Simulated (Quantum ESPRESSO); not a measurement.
## Ni3Pt: 7 runs along one coordinate

System: Ni3Pt (Pm-3m, 4 atoms in the cell).
Method: Kohn-Sham DFT of a periodic cell, PBEsol, GBRV 1.5 PBEsol, spin-polarised (Quantum ESPRESSO 7.5).

The 7 runs differ only in the geometry, by an even scaling of the cell at fixed fractional positions. The structure derives from a Materials Project entry.

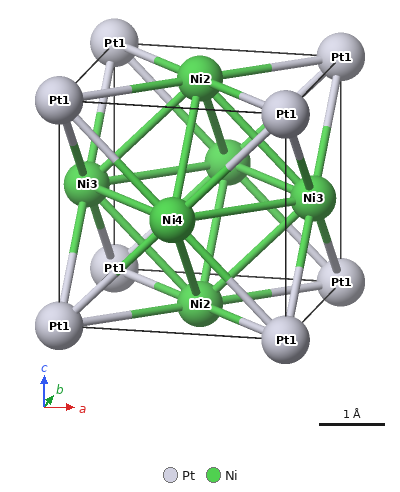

Figure 1. The structure of run 4 (ball-and-stick view of the cell of the calculation, seen slightly off an axis; atoms are numbered from 1 in the order of the input). An atom can appear more than once, as a periodic image.

**Input of run 4**
```
&CONTROL
  calculation = 'scf'
  prefix = 'pwscf'
  outdir = './tmp'
  pseudo_dir = './pseudo'
  tprnfor = .true.
  tstress = .true.
  disk_io = 'low'
/
&SYSTEM
  ibrav = 0
  nat = 4
  ntyp = 2
  ecutwfc = 45
  ecutrho = 360
  nbnd = 49
  occupations = 'smearing'
  smearing = 'fd'
  degauss = 0.00367493
  nspin = 2
  starting_magnetization(1) = 0
  starting_magnetization(2) = 0.0556
/
&ELECTRONS
  conv_thr = 8d-10
  electron_maxstep = 120
  mixing_beta = 0.3
/
ATOMIC_SPECIES
Pt   195.0840 pt_pbesol_v1.4.uspp.F.UPF
Ni    58.6934 ni_pbesol_v1.4.uspp.F.UPF
CELL_PARAMETERS angstrom
   3.6245667900    0.0000000000    0.0000000000
   0.0000000000    3.6245667900    0.0000000000
   0.0000000000    0.0000000000    3.6245667900
ATOMIC_POSITIONS crystal
Pt     0.0000000000    0.0000000000    0.0000000000
Ni     0.5000000000    0.5000000000    0.0000000000
Ni     0.0000000000    0.5000000000    0.5000000000
Ni     0.5000000000    0.0000000000    0.5000000000
K_POINTS automatic
7 7 7 0 0 0
```

**File pp_density.in of run 4**
```
&INPUTPP
  prefix = 'pwscf'
  outdir = './tmp'
  filplot = 'density.dat'
  plot_num = 0
/
&PLOT
  nfile = 1
  filepp(1) = 'density.dat'
  iflag = 3
  output_format = 6
  fileout = 'density.cube'
/
```

**File pp_potential.in of run 4**
```
&INPUTPP
  prefix = 'pwscf'
  outdir = './tmp'
  filplot = 'potential.dat'
  plot_num = 11
/
&PLOT
  nfile = 1
  filepp(1) = 'potential.dat'
  iflag = 3
  output_format = 6
  fileout = 'potential.cube'
/
```

**File pp_spin.in of run 4**
```
&INPUTPP
  prefix = 'pwscf'
  outdir = './tmp'
  filplot = 'spin.dat'
  plot_num = 6
/
&PLOT
  nfile = 1
  filepp(1) = 'spin.dat'
  iflag = 3
  output_format = 6
  fileout = 'spin.cube'
/
```

Command:
```bash
OMP_NUM_THREADS=1 mpirun -n 2 pw.x -nk 2 -in pw.in > pw.out
OMP_NUM_THREADS=1 mpirun -n 1 pp.x -in pp_density.in > pp_density.out
OMP_NUM_THREADS=1 mpirun -n 1 pp.x -in pp_potential.in > pp_potential.out
OMP_NUM_THREADS=1 mpirun -n 1 pp.x -in pp_spin.in > pp_spin.out
```

Lattice vectors (Å) and fractional positions of run 4:
```
   3.624567    0.000000    0.000000
   0.000000    3.624567    0.000000
   0.000000    0.000000    3.624567
Pt  0.000000  0.000000  0.000000
Ni  0.500000  0.500000  0.000000
Ni  0.000000  0.500000  0.500000
Ni  0.500000  0.000000  0.500000
```

Run 3 has the same physical settings and fractional positions; its lattice vectors (Å) are:
```
   3.600240    0.000000    0.000000
   0.000000    3.600240    0.000000
   0.000000    0.000000    3.600240
```

**Results, with one run withheld**

```tsv
run	volume per atom (Å³)	free energy per atom, from the lowest run given (meV)	pressure (GPa)
1	11.190	11.42	10.23
2	11.428	0.00	4.37
3	11.666	?	?
4	11.904	0.81	−5.31
5	12.143	11.11	−9.23
6	12.381	26.92	−12.67
7	12.619	47.43	−15.68
```

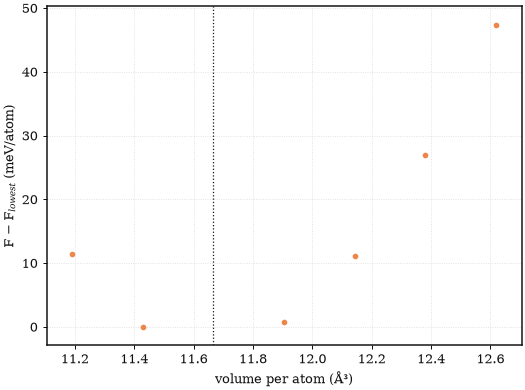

Figure 2. Free energy per atom of the runs given; the dotted line marks run 3.

Estimate the energy of run 3 from the others.

A cubic polynomial in V^(−2/3) (the Birch–Murnaghan form), fitted to the 6 runs given, misses them by at most 0.02 meV per atom. With x = V^(−2/3) − 0.19157 Å⁻², it reads F = 1.5146 − 3085.2 x + 4.9645e+05 x² + 2.1511e+06 x³ (meV per atom). At run 3 it gives −3.19 meV per atom, and the run itself gives −3.20. The slope of the fit gives a pressure −dF/dV of −0.38 GPa there, and the run prints −0.78 GPa. The two needn't agree exactly: the fit is approximate, and the printed stress carries an error of its own. The fit has its minimum at 11.647 Å³ per atom, where V d²F/dV² gives 239 GPa: the bulk modulus at this level, since symmetry fixes the shape and the positions.

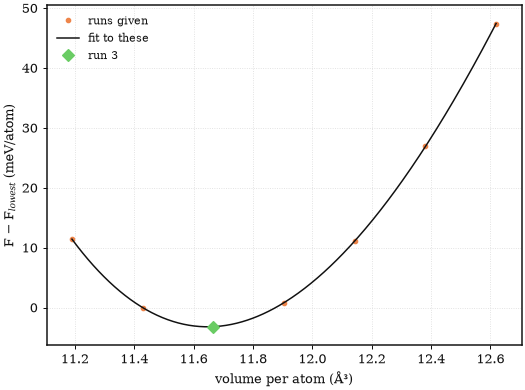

Figure 3. The fit and the withheld run.

**Some lines of the output (run 3)**
```
[...]
     total energy              =   -1239.83740451 Ry
     total energy              =   -1239.83790897 Ry
     total energy              =   -1239.83828077 Ry
     total energy              =   -1239.83831617 Ry
     total energy              =   -1239.83832048 Ry
     total energy              =   -1239.83832085 Ry
     total energy              =   -1239.83832167 Ry
     total energy              =   -1239.83832173 Ry
     total energy              =   -1239.83832175 Ry
     the Fermi energy is    19.7690 ev
!    total energy              =   -1239.83832175 Ry
     The total energy is F=E-TS. E is the sum of the following terms:
     Computing stress (Cartesian axis) and pressure
          total   stress  (Ry/bohr**3)                   (kbar)     P=       -7.78
```

Notes on the run: negative rho. Spin–orbit coupling is left out, which matters for Pt.

Run times: 7 timed runs behind this (PBEsol single point; inputs of 4 atoms) took 37 to 44 s of wall time each (median 41 s), on 2 MPI ranks of Arm Neoverse V2. The hosts were shared with other jobs, which can slow a run.
